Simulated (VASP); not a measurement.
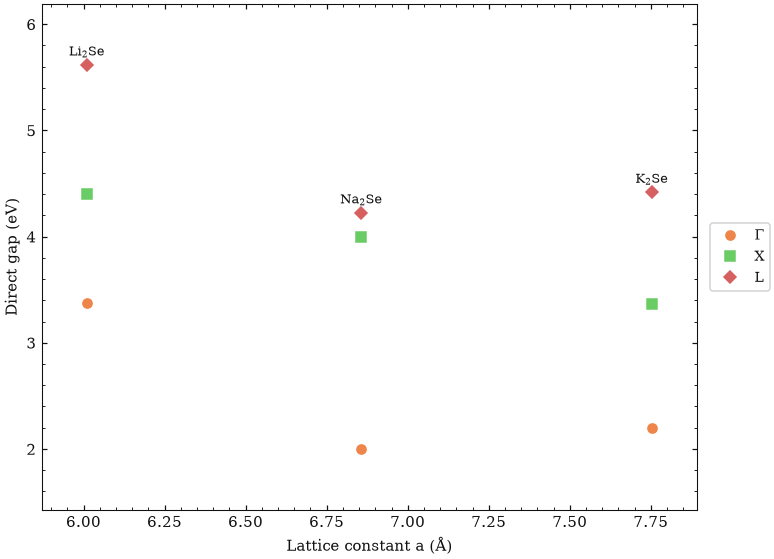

Direct gap at each named k point, for three antifluorite-type crystals against the lattice constant, each in the cell that this method relaxed. All by VASP with PBE, without spin-orbit coupling, no moments; potentials: VASP PAW PBE potentials, release 64 (Se, Li) (Li₂Se); VASP PAW PBE potentials, release 64 (Na_pv, Se) (Na₂Se); VASP PAW PBE potentials, release 64 (K_sv, Se) (K₂Se).

Q: How does the value at Γ change from Li to K?

A: Li₂Se 3.37, Na₂Se 2.00 and K₂Se 2.20 eV: it doesn't move in one direction down the group.

| compound | a (Å) | k mesh | Γ (eV) | X (eV) | L (eV) | smallest gap found (eV) |
| --- | --- | --- | --- | --- | --- | --- |
| Li₂Se | 6.010 | 8×8×8 | 3.37 | 4.40 | 5.62 | 2.98 |
| Na₂Se | 6.856 | 8×8×8 | 2.00 | 4.00 | 4.22 | 2.00 |
| K₂Se | 7.753 | 6×6×6 | 2.20 | 3.36 | 4.42 | 2.09 |

Spin-orbit coupling is left out, which matters for Se. LDA, GGA and most meta-GGA functionals understate gaps. Na₂Se: the cell comes from a database of computed structures, and whether it is the stable form of this composition wasn't checked. The cell was derived from a database entry in an earlier step, so it needn't be the measured one. K₂Se: the cell was derived from a database entry in an earlier step, so it needn't be the measured one. In Li₂Se and K₂Se the smallest gap is indirect or lies off these points.

Timing: 3 timed runs behind this (PBE cell relaxation; inputs of 3 atoms) needed 45 to 90 s of wall time each, on one MPI rank of various Intel Xeon processors. Launch command: `mpirun -np 1 vasp_std > vasp.out`. The hosts were shared with other jobs, which can slow a run.
